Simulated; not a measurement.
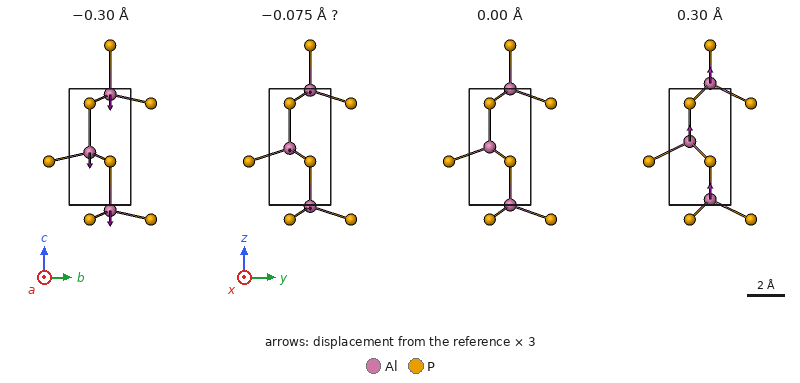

A scan of a crystal of AlP (P6_3mc): the whole Al sublattice is shifted rigidly, along Cartesian [0 0 1], all else fixed. The picture is a ball-and-stick view of the cell of the calculation, seen along the a axis. Purple arrows: displacements from the reference.

Level of theory: DFT LDA, scalar-relativistic, plane waves, PAW. Settings: plane-wave cutoff 420 eV; k-point mesh 9 × 9 × 4; occupations gaussian; smearing width 0.05 eV; no spin polarisation. Energies (free energies at the smearing named) are counted from the cell as listed in its source, which wasn't relaxed.

```csv
displacement (Å),E − E(ref) (meV/cell)
−0.3000,569
−0.2250,356
−0.1500,175
−0.0750,?
0.0000,0
0.0750,58
0.1500,253
0.2250,620
0.2625,880
0.3000,1198
```

> One row is withheld. What is its energy?

A straight line between the two neighbours gives 88 meV/cell. A cubic through the four nearest rows (−0.2250, −0.1500, 0.0000, 0.0750) gives, with Lagrange weights, (−0.1667)(356) + (0.6667)(175) + (0.6667)(0) + (−0.1667)(58) = 48 meV/cell. The calculation gives 48 meV/cell, so the cubic is right to the digits shown and the straight line 40 meV/cell too high, as the curve bends upwards here.

The whole profile:

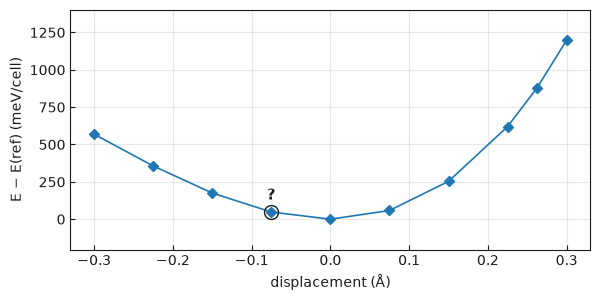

Cost: 10 of the runs behind this (LDA single point; inputs of 4 atoms) needed 3 to 4.6 s of wall time each (median 3.5 s), on one thread (processor not recorded). The program was a development build.
